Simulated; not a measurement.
A series of calculations on SrC$_{2}$

## 1. Relaxation

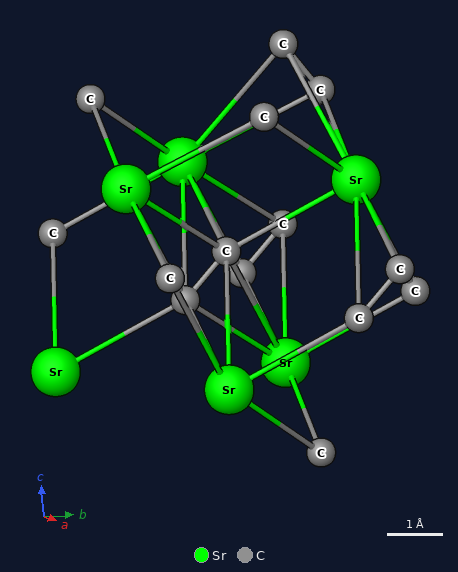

Crystalline SrC2 (set up in C2/c) (coarse preliminary run), before the relaxation. A ball-and-stick model of the atoms within 4.2 Å of the atom that moves most (axes of the conventional cell (2 times the calculation's cell)), seen slightly off an axis. Lengths and directions refer to the drawn axes.

All numbers below come from DFT PBEsol, scalar-relativistic, plane waves, PAW.

Input file:
```yaml
crystal:
  lattice:
    - [3.52275, -2.23405, 0.0]
    - [3.52275, 2.23405, 0.0]
    - [-2.27466, 0.0, 7.33918]
  atoms:
    - { symbol: Sr, position: [0.8167, 0.1833, 0.25] }
    - { symbol: Sr, position: [0.1833, 0.8167, 0.75] }
    - { symbol: C, position: [0.113, 0.443, 0.061] }
    - { symbol: C, position: [0.557, 0.887, 0.439] }
    - { symbol: C, position: [0.887, 0.557, 0.939] }
    - { symbol: C, position: [0.443, 0.113, 0.561] }
basis:
  ecutwfc: 420
kpoints:
  mp_grid: { grid: [6, 6, 4] }
hamiltonian:
  xc: pbesol
scf:
  occupations: { method: gaussian, width: 0.1 }
output:
  forces: true
  stress: true
  eigenvalues: true
relax:
  adjacent_minimum: "off"
  f_tol: 0.05
  max_steps: 80
  cell: { stress_tol: 0.5 }
```

Launched with:
```bash
dft run input.yaml --threads 1 --pin off --max-ram 2560MiB --backend cpu --events-out ev --progress --plain --runs-dir out
```

**What does the optimiser find from here?**

The largest moves relative to the cell, 0.084 Å, are those of C3, C4, C5 and C6. C6 goes roughly along +b. Largest moves by element: C 0.084 Å, Sr 0.035 Å. The drawn cell changes as follows: a 7.045 → 6.944 Å (−1.4 %), b 4.468 → 4.367 Å (−2.3 %), c 7.684 → 7.691 Å (+0.1 %), β 107.2° → 107.0°; the volume changes by −3.5 %. Some distances before and after: Sr1–C5 3.033 → 2.946 Å, C3–C5 1.180 → 1.259 Å, Sr1–C3 2.800 → 2.726 Å, Sr1–C5 (another image) 3.291 → 3.276 Å. Among the angles between lasting bonds that change: Sr1–C4–C6 83.6° → 78.7°, Sr1–C4–C6 155.6° → 160.2°, Sr1–C4–Sr2 98.4° → 102.1°. The space group stays C2/c (No. 15). After 5 accepted moves (6 points after the start) the energy has fallen by 106 meV per atom. Largest force component: 5.8 eV/Å at the start, 0.0099 eV/Å at the end. Pressure: 6.22 GPa at the start and 0.09 GPa at the end. At 1 point the geometry stayed and the basis and grid were re-selected for the new cell (energy shift of 0.6 meV per atom at most each time).

History of the run:

```
step  E − E(0), meV/atom  largest force component, eV/Å  pressure, GPa  volume, Å³/atom                      note
   0                0.00                         5.7799           6.22           19.253                          
   1              -87.85                         0.8432           2.49           17.762                          
   2              -90.50                         0.7350          -0.84           18.807                          
   3             -103.96                         0.1466          -0.66           18.889                          
   4             -105.77                         0.0722           0.01           18.712                          
   5             -106.49                         0.0114           0.16           18.588                          
   6             -105.90                         0.0099           0.09           18.588  same geometry, new basis
```

The end point in the same view:

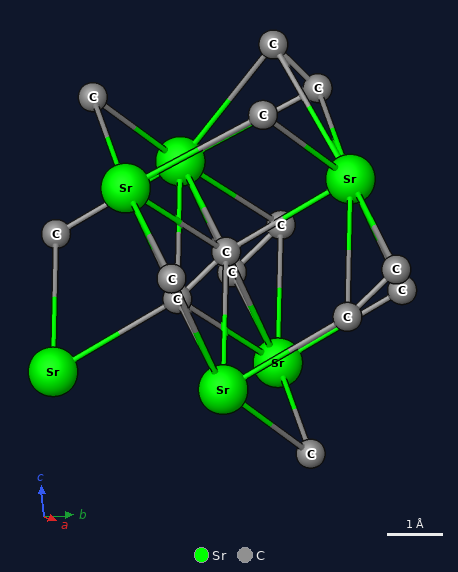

## 2. Relaxation

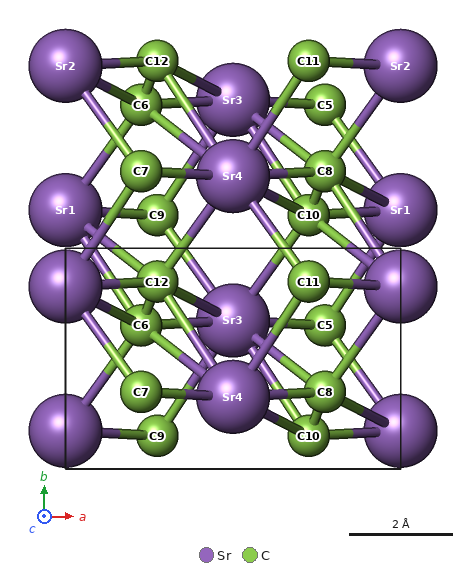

This is the input geometry for a relaxation of crystalline SrC₂ (set up in C2/c). Style: ball-and-stick. Shown: the cell of the calculation, repeated 1 × 2 × 1 with one cell outlined, along the c axis.

Case: uniaxial strain along c of +4.0 %; a, b and atoms relaxed.

All numbers below come from an electronic-structure code, DFT PBEsol, scalar-relativistic, plane waves, PAW.

Input
```yaml
crystal:
  lattice:
    - [6.9171036346, 0.0, -0.0999164449]
    - [0.0, 4.3240612942, 0.0]
    - [-2.4214894954, 0.0, 7.6626480639]
  atoms:
    - { symbol: Sr, position: [0.0, 0.1730141491, 0.25] }
    - { symbol: Sr, position: [0.0, 0.8269858509, 0.75] }
    - { symbol: Sr, position: [0.5, 0.6730141491, 0.25] }
    - { symbol: Sr, position: [0.5, 0.3269858509, 0.75] }
    - { symbol: C, position: [0.7741014, 0.6504736697, 0.0612973698] }
    - { symbol: C, position: [0.2258986, 0.6504736697, 0.4387026302] }
    - { symbol: C, position: [0.2258986, 0.3495263303, 0.9387026302] }
    - { symbol: C, position: [0.7741014, 0.3495263303, 0.5612973698] }
    - { symbol: C, position: [0.2741014, 0.1504736697, 0.0612973698] }
    - { symbol: C, position: [0.7258986, 0.1504736697, 0.4387026302] }
    - { symbol: C, position: [0.7258986, 0.8495263303, 0.9387026302] }
    - { symbol: C, position: [0.2741014, 0.8495263303, 0.5612973698] }
basis:
  ecutwfc: 420
kpoints:
  mp_grid: { grid: [4, 6, 4] }
hamiltonian:
  xc: pbesol
scf:
  occupations: { method: gaussian, width: 0.02 }
output:
  forces: true
  stress: true
  eigenvalues: true
relax:
  adjacent_minimum: "off"
  f_tol: 0.008
  max_steps: 40
  cell: { stress_tol: 0.015, fix: [c, angles] }
```

Launched with:
```bash
dft run input.yaml --threads 1 --pin off --max-ram 2560MiB --backend cpu --events-out ev --progress --plain --runs-dir out
```

Q: Predict the outcome.

A: After 5 accepted moves (7 points after the start) the energy has fallen by 2.8 meV per atom. The largest force component goes from 0.62 to 0.00097 eV/Å. The pressure goes from −1.76 to −0.36 GPa. At 2 points the geometry stayed and the basis and grid were re-selected for the new cell (energy shift of 0.1 meV per atom at most each time). The largest moves relative to the cell, 0.033 Å, are those of 8 atoms (C5, C6, C7, C8 and others). C10 goes along [2 3 −1]. Largest moves by element: C 0.033 Å, Sr 0.002 Å. The drawn cell changes as follows: a 6.918 → 6.964 Å (+0.7 %), b 4.324 → 4.268 Å (−1.3 %), c unchanged at 8.036 Å; the volume changes by −0.6 %. Near-neighbour distances that change, for instance: Sr1–C5 2.890 → 2.858 Å, Sr1–C7 3.427 → 3.454 Å, Sr1–C10 2.778 → 2.761 Å, C5–C11 1.271 → 1.259 Å. Among the angles between lasting bonds that change: Sr2–C8–C10 154.6° → 151.0°, Sr4–C8–C10 110.0° → 113.1°. The space group stays C2/c (No. 15).

The end point in the same view:

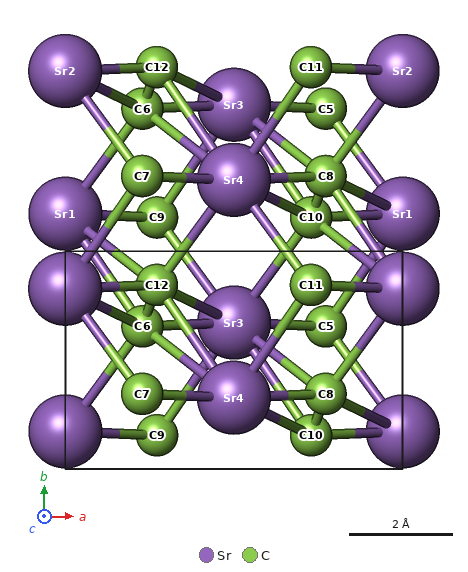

## 3. A change

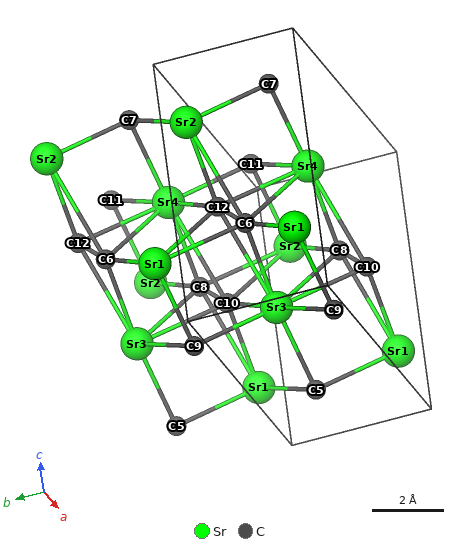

Reference structure: a crystal of SrC$_{2}$ (set up in C2/c). The picture is a ball-and-stick view of the cell of the calculation, repeated 1 × 2 × 1 with one cell outlined, seen from a free direction.

Computed with DFT PBEsol, scalar-relativistic, plane waves, PAW. Settings: plane-wave cutoff 420 eV; k-point mesh 4 × 6 × 4; occupations gaussian; smearing width 0.02 eV; no spin polarisation.

Change: Uniaxial strain along c, −2.0 %, is applied. The a and b axes and the atoms are relaxed.

### What does the calculation give for the changed structure?

The energy changes by less than 1 meV per atom. Pressure: 0.0 GPa before, 0.1 GPa after. The principal stresses (compression positive) are 0.4 GPa roughly along c and none across it. The drawn cell changes as follows: a 6.955 → 6.946 Å (−0.1 %), b 4.368 → 4.429 Å (+1.4 %), c 7.727 → 7.573 Å (−2.0 %), β 107.5° → 107.1°; the volume changes by −0.5 %. The largest moves relative to the cell, 0.034 Å, are those of 8 atoms (C5, C6, C7, C8 and others). C5 goes along [2 −3 −2]. Largest moves by element: C 0.034 Å, Sr 0.014 Å. Among the bonded contacts that change: C–Sr 3.310 → 3.234 Å, C–Sr 2.921 → 2.967 Å, C–Sr 2.933 → 2.915 Å, C–Sr 2.730 → 2.725 Å. The space group stays C2/c (No. 15).

Drawn alike, the variant:

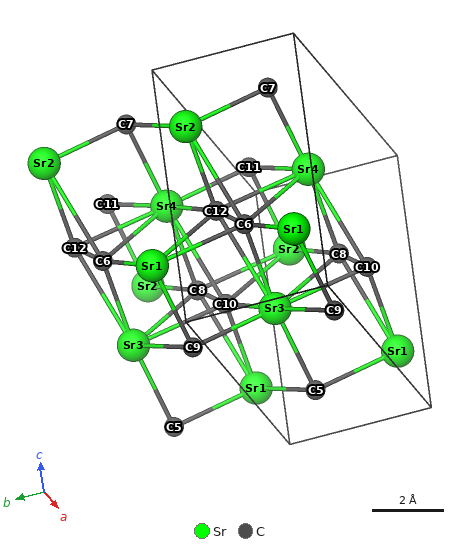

Wall-clock times, where recorded: PBEsol single point (12 atoms), 21 s; PBEsol cell relaxation (3 runs, 6 to 12 atoms), 57 s to 4.2 min each. They ran on one thread of Intel Xeon Platinum 8259CL (Skylake/Cascade Lake). Each time covers all that its run computed. The hosts were shared, so the times are rough. The program was a development build.
